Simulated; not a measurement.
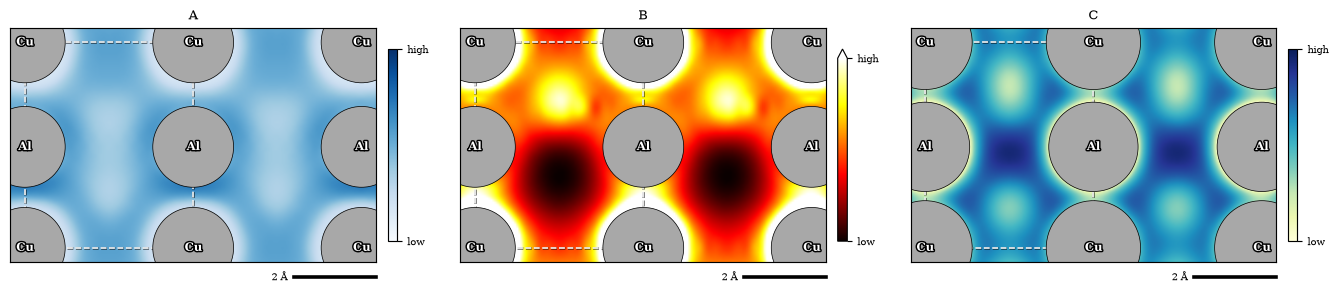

Al$_{3}$Cu$_{2}$: 3 fields on the (010) plane of the conventional cell, with unlabelled colour scales. Grey discs cover the atomic cores.

Space group P-3m1; a cell that goes back to a database of computed crystals (as listed there, or changed since), not necessarily the ambient phase.

Computed with Kohn-Sham DFT of a periodic cell, PBEsol, built-in PAW.

### The panels show electron localisation function, electrostatic potential energy of an electron and valence pseudo-density in some order. Assign them.

Panel A: electron localisation function. Panel B: valence pseudo-density. Panel C: electrostatic potential energy of an electron (low next to the atoms, rising into the space between them). From the grid: Al–Cu (2.45 Å): ρ is about 0.33 e/Å³ halfway; the ELF peaks at about 0.70 between the atoms. Al–Cu (2.54 Å): the density is about 0.26 e/Å³ at the midpoint; the ELF is about 0.35 at the midpoint.

The PBEsol relaxation behind this (5 atoms in its input) took 3.8 s of wall time on 2 threads of Intel Xeon 6975P-C (Granite Rapids), with a peak memory of 0.44 GiB. The host was shared, and the program was a development build.
